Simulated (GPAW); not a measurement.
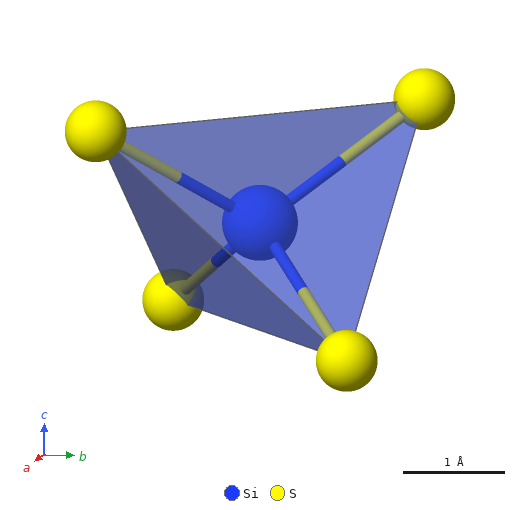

Coordination of Si in SiS₂ (I-42d). Shape measures S are computed against regular polyhedra or, for capped shapes, the nearer of the equal-edge and equal-bond forms. Source: a cell listed in the Materials Project, as set up for an electronic-structure calculation.

**Name the coordination polyhedron and say how regular it is.**

SiS4: a slightly distorted tetrahedron (coordination number 4, S = 0.69; next best see-saw, S = 7.0).

**Does the central atom sit at the centroid of its ligands?**

Yes, to within 0.01 Å; the site symmetry is -4.

**How long are the bonds?**

4 × Si–S 2.14 Å. The next neighbour, not counted, lies at 3.53 Å.

Timing: the PBE single point behind this (6 atoms in its input) took 3.1 min on one thread of Arm Neoverse V1. The host was shared with other jobs.
